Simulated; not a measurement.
**Two runs on SnO2**

System: SnO2 (P6₃/mmc, 6 atoms in the cell).
Method of run 1: DFT, PBE, dispersion d3bj, plane waves, PAW, no spin polarisation.

The structure derives from a Materials Project entry. Text and figures count atoms from 1; the logs count them from 0 in places.

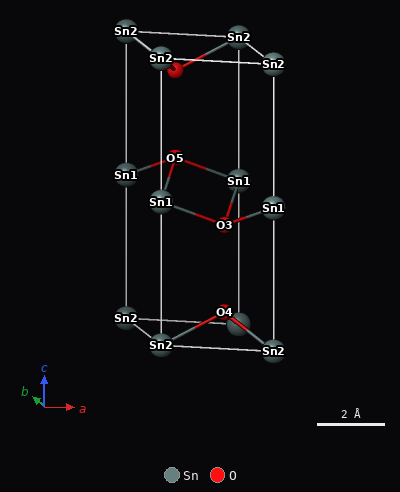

Figure 1. The structure (ball-and-stick view of the cell of the calculation, seen slightly off an axis; atoms are numbered from 1 in the order of the input).

## The input, run 1
```yaml
crystal:
  lattice:
    - [3.4595591944, 0.0, 0.0]
    - [-1.7297795972, 2.9960661482, 0.0]
    - [0.0, 0.0, 8.9131169581]
  atoms:
    - { symbol: Sn, position: [0.0, 0.0, 0.5] }
    - { symbol: Sn, position: [0.0, 0.0, 0.0] }
    - { symbol: O, position: [0.6666666667, 0.3333333333, 0.4018666787] }
    - { symbol: O, position: [0.6666666667, 0.3333333333, 0.0981333213] }
    - { symbol: O, position: [0.3333333333, 0.6666666667, 0.5981333213] }
    - { symbol: O, position: [0.3333333333, 0.6666666667, 0.9018666787] }
basis:
  ecutwfc: 420
kpoints:
  mp_grid: { grid: [12, 12, 4], shift: [0.5, 0.5, 0.5] }
hamiltonian:
  xc: pbe
  dispersion: d3bj
scf:
  occupations: { method: gaussian, width: 0.05 }
  mixing: { preconditioner: resta }
output:
  forces: true
  eigenvalues: true
  stress: true
```

Launched with:
```bash
dft run input.yaml --threads 1 --pin off --max-ram 2560MiB --backend cpu --events-out ev --progress --plain --runs-dir out
```

Hardware: 1 thread of Arm Neoverse V1, 24 GiB of memory available, shared host.

## Output, shortened to warnings, some set-up lines, iterations and results (run 1)
```
Warning: crystal.symmetry: narrowed to the stabiliser of the k-point mesh — unitary ops 24 → 8; excluded 16 operations that carry a point of the 12×12×4 mesh (shift [0.5, 0.5, 0.5]) off the mesh (the run samples exactly the mesh kpoints.mp_grid names, as under crystal.symmetry.detect: false, and its converged state has the mesh's symmetry, not the crystal's; ε∞, the Born charges and the force …
Basis set: ecut = 420 eV, 1763 PW (Γ), exchange–correlation on 48×48×120 points (8 copies of the dense FFT grid, shifted against one another)
Symmetry: 8 space group operations
k-points: 84 of 576
Initial density: superposition of atomic densities (neutral atoms: chi_scale 0, normalization atom), corrected by the library's trained network
[...]
SCF iter   1: F=—  HF=-14316.848155 eV  |F-HF|=—  |Δ(HF+E_count)|=         —  Δρ=1.54e-3  dr2=1.00e-3  ethr=1.77e-3  ⟨swp⟩=6.1  Hψ=12002  notcnv=0
SCF iter   2: F=—  HF=-14316.848914 eV  |F-HF|=—  |Δ(HF+E_count)|=   7.58e-4  Δρ=8.40e-4  dr2=2.58e-4  ethr=1.93e-6  ⟨swp⟩=2.0  Hψ=5540  notcnv=0
SCF iter   3: F=—  HF=-14316.849347 eV  |F-HF|=—  |Δ(HF+E_count)|=   4.33e-4  Δρ=3.43e-4  dr2=8.91e-5  ethr=4.96e-7  ⟨swp⟩=3.0  Hψ=4928  notcnv=0
SCF iter   4: F=—  HF=-14316.849217 eV  |F-HF|=—  |Δ(HF+E_count)|=   1.30e-4  Δρ=8.76e-5  dr2=6.41e-6  ethr=1.71e-7  ⟨swp⟩=2.0  Hψ=3558  notcnv=0
SCF iter   5: F=—  HF=-14316.849224 eV  |F-HF|=—  |Δ(HF+E_count)|=   6.59e-6  Δρ=3.53e-5  dr2=8.10e-7  ethr=1.23e-8  ⟨swp⟩=2.0  Hψ=4714  notcnv=0
SCF iter   6: F=—  HF=-14316.849224 eV  |F-HF|=—  |Δ(HF+E_count)|=   5.89e-7  Δρ=1.11e-5  dr2=1.01e-7  ethr=1.56e-9  ⟨swp⟩=2.4  Hψ=4885  notcnv=0
SCF iter   7: F=-14316.849224 eV  HF=-14316.849224 eV  |F-HF|=3.57e-9  |Δ(HF+E_count)|=   1.23e-7  Δρ=2.53e-6  dr2=6.06e-9  ethr=1.92e-10  ⟨swp⟩=8.0  Hψ=10892  notcnv=0
SCF 1 converged in 7 iterations: F = -14316.849224 eV  dr2 = 6.06e-9
SCF converged after 7 iterations
Free energy (F): -14316.849224 eV
Harris-Foulkes:  -14316.849224 eV  (|F-HF|=3.57e-9)
Internal energy: -14316.849224 eV  (E = F + TS)
E sigma→0 (E₀):  -14316.849224 eV
Fermi energy:    6.462476 eV
--- Per-component energies (eV) ---
  E_band       = -284.977052
  E_kinetic    = 1066.876582
  E_local      = -3841.323051  (includes V_loc(G=0)·N_el)
  E_nonlocal   = 131.912615
  E_hartree    = 1898.278155
  E_xc         = -1051.692445
  E_vxc        = -559.022417  (∫ρ·V_xc dr)
  E_paw        = -8921.642759  (= ΣΔE_a)
  E_vpaw       = -879.987950  (= ΣTr[D̂ρ^β])
  E_aug_tail   = 0.009601  (compensation charges beyond the density's cutoff)
  E_ewald      = -3598.265786
  E_disp       = -1.002137  (pairwise vdW)
  E_smearing   = -0.000000  (= −TS)
  E_closure    = -0.000000  (closes the sum)
  Σ components = -14316.849224   (vs F -14316.849224, Δ=0.00e0)
--- Forces (eV/Å), atoms counted from 1 ---
  atom   1  Sn     0.00000000     0.00000000     0.00000000
  atom   2  Sn     0.00000000     0.00000000     0.00000000
  atom   3  O      0.00000411    -0.00000237    -0.01923994
  atom   4  O      0.00000411    -0.00000237     0.01923994
  atom   5  O     -0.00000411     0.00000237     0.01923994
  atom   6  O     -0.00000411     0.00000237    -0.01923994
  max |Σ_I F_I| component: 1.39e-17 eV/Å
--- Stress (GPa, compression-positive) ---
      -19.010495      -0.000110       0.000000
       -0.000110     -19.010622       0.000000
        0.000000       0.000000       6.576107
  P = ⅓ Tr σ = -10.4817 GPa (-104.817 kbar)
```

The input of run 2 differs as follows (lines with − go, lines with + come):
```diff
-  mp_grid: { grid: [12, 12, 4], shift: [0.5, 0.5, 0.5] }
+  mp_grid: { grid: [12, 12, 4] }
-  mixing: { preconditioner: resta }
```

Predict how the results change.

The free energy of run 2 is 0.01 meV per atom higher, which comes mainly from the change of mesh; a solver setting shouldn't move a converged energy. The gap on the mesh goes from 0.36 to 0.08 eV. The number of SCF iterations is the same. The irreducible k-points go from 84 to 57.

## Output, shortened to warnings, some set-up lines, iterations and results (run 2)
```
Basis set: ecut = 420 eV, 1763 PW (Γ), exchange–correlation on 48×48×120 points (8 copies of the dense FFT grid, shifted against one another)
Symmetry: 24 space group operations
k-points: 57 of 576
Initial density: superposition of atomic densities (neutral atoms: chi_scale 0, normalization atom), corrected by the library's trained network
[...]
SCF iter   1: F=—  HF=-14316.847849 eV  |F-HF|=—  |Δ(HF+E_count)|=         —  Δρ=1.54e-3  dr2=1.02e-3  ethr=1.77e-3  ⟨swp⟩=6.1  Hψ=8205  notcnv=0
SCF iter   2: F=—  HF=-14316.848824 eV  |F-HF|=—  |Δ(HF+E_count)|=   9.75e-4  Δρ=8.47e-4  dr2=2.61e-4  ethr=1.96e-6  ⟨swp⟩=2.0  Hψ=3760  notcnv=0
SCF iter   3: F=—  HF=-14316.849258 eV  |F-HF|=—  |Δ(HF+E_count)|=   4.34e-4  Δρ=3.48e-4  dr2=9.09e-5  ethr=5.02e-7  ⟨swp⟩=3.0  Hψ=3340  notcnv=0
SCF iter   4: F=—  HF=-14316.849129 eV  |F-HF|=—  |Δ(HF+E_count)|=   1.29e-4  Δρ=8.51e-5  dr2=6.12e-6  ethr=1.75e-7  ⟨swp⟩=2.0  Hψ=2425  notcnv=0
SCF iter   5: F=—  HF=-14316.849136 eV  |F-HF|=—  |Δ(HF+E_count)|=   6.99e-6  Δρ=3.14e-5  dr2=6.28e-7  ethr=1.18e-8  ⟨swp⟩=2.0  Hψ=3200  notcnv=0
SCF iter   6: F=—  HF=-14316.849136 eV  |F-HF|=—  |Δ(HF+E_count)|=   4.83e-7  Δρ=1.08e-5  dr2=1.02e-7  ethr=1.92e-10  ⟨swp⟩=9.0  Hψ=8454  notcnv=0
SCF iter   7: F=-14316.849136 eV  HF=-14316.849136 eV  |F-HF|=3.79e-9  |Δ(HF+E_count)|=   1.18e-7  Δρ=2.55e-6  dr2=6.28e-9  ethr=1.92e-10  ⟨swp⟩=5.9  Hψ=7138  notcnv=0
SCF 1 converged in 7 iterations: F = -14316.849136 eV  dr2 = 6.28e-9
SCF converged after 7 iterations
Free energy (F): -14316.849136 eV
Harris-Foulkes:  -14316.849136 eV  (|F-HF|=3.79e-9)
Internal energy: -14316.848982 eV  (E = F + TS)
E sigma→0 (E₀):  -14316.849059 eV
Entropy (-TS):   -0.000155 eV (-0.026 meV/atom)
Fermi energy:    6.367312 eV
--- Per-component energies (eV) ---
  E_band       = -284.982337
  E_kinetic    = 1066.875163
  E_local      = -3841.316104  (includes V_loc(G=0)·N_el)
  E_nonlocal   = 131.911902
  E_hartree    = 1898.270343
  E_xc         = -1051.693914
  E_vxc        = -559.023917  (∫ρ·V_xc dr)
  E_paw        = -8921.638049  (= ΣΔE_a)
  E_vpaw       = -879.980798  (= ΣTr[D̂ρ^β])
  E_aug_tail   = 0.009601  (compensation charges beyond the density's cutoff)
  E_ewald      = -3598.265786
  E_disp       = -1.002137  (pairwise vdW)
  E_smearing   = -0.000155  (= −TS)
  E_closure    = 0.000000  (closes the sum)
  Σ components = -14316.849136   (vs F -14316.849136, Δ=0.00e0)
--- Forces (eV/Å), atoms counted from 1 ---
  atom   1  Sn    -0.00000000     0.00000000    -0.00000000
  atom   2  Sn     0.00000000     0.00000000     0.00000000
  atom   3  O     -0.00000000    -0.00000000    -0.01904136
  atom   4  O      0.00000000    -0.00000000     0.01904136
  atom   5  O      0.00000000     0.00000000     0.01904136
  atom   6  O     -0.00000000     0.00000000    -0.01904136
  max |Σ_I F_I| component: 9.25e-18 eV/Å
--- Stress (GPa, compression-positive) ---
      -19.000643       0.000000       0.000000
        0.000000     -19.000643       0.000000
        0.000000       0.000000       6.569440
  P = ⅓ Tr σ = -10.4773 GPa (-104.773 kbar)
```

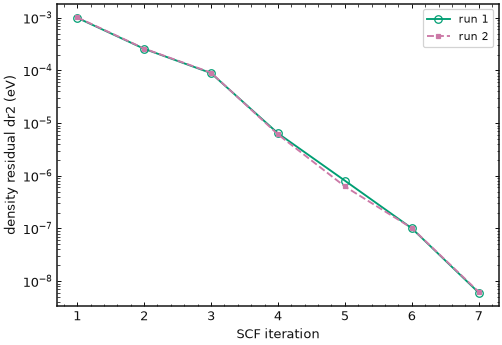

Figure 2. Convergence of the two runs: density residual dr2 against the SCF iteration. Run 1 takes 7 iterations in all, and run 2 takes 7.

## The two runs side by side

```tsv
quantity	run 1	run 2
outcome	converged	converged
free energy per atom (eV)	−2386.1415	−2386.1415
gap on the mesh (eV)	0.36	0.08
pressure (GPa)	−10.48	−10.48
largest force (eV/Å)	0.019	0.019
SCF iterations	7	7
irreducible k-points	84	57
plane waves at Γ	1763	1763
wall time (shared host)	13 s	9.5 s
```

For run 1: Warnings: the k-point mesh lowers the symmetry that the run can use.
